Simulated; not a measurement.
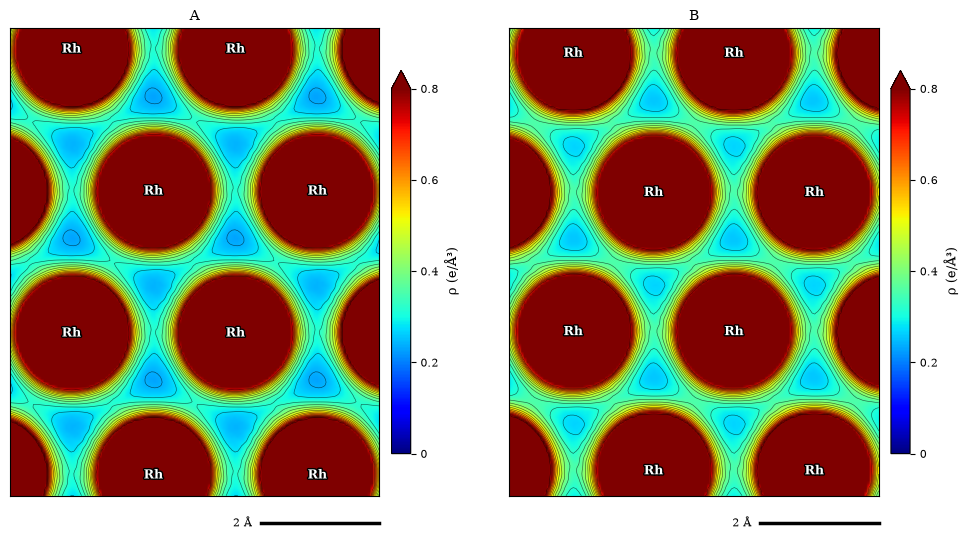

Rh. The valence charge density (pseudo) of two cells that differ in size, on the (001) plane of each (indices in the axes of the calculation cell), at one length scale and on one colour scale: A has 14.9 Å³ an atom and B 14.0.

All numbers below come from Kohn-Sham DFT of a periodic cell, r2SCAN, built-in PAW.

> What changes from the larger cell to the smaller?

From the larger cell to the smaller, one Rh–Rh contact goes from 2.77 to 2.71 Å, and the density at its midpoint from 0.32 to 0.35 e/Å³; the pressure goes from −18 to −4.8 GPa.

Cost: of two timed runs behind this (r2SCAN single point; inputs of 2 atoms), the shorter took 4.5 s of wall time and the longer 5 s, on one thread of Intel Xeon at 2.3 GHz. The hosts were shared, and the program was a development build.
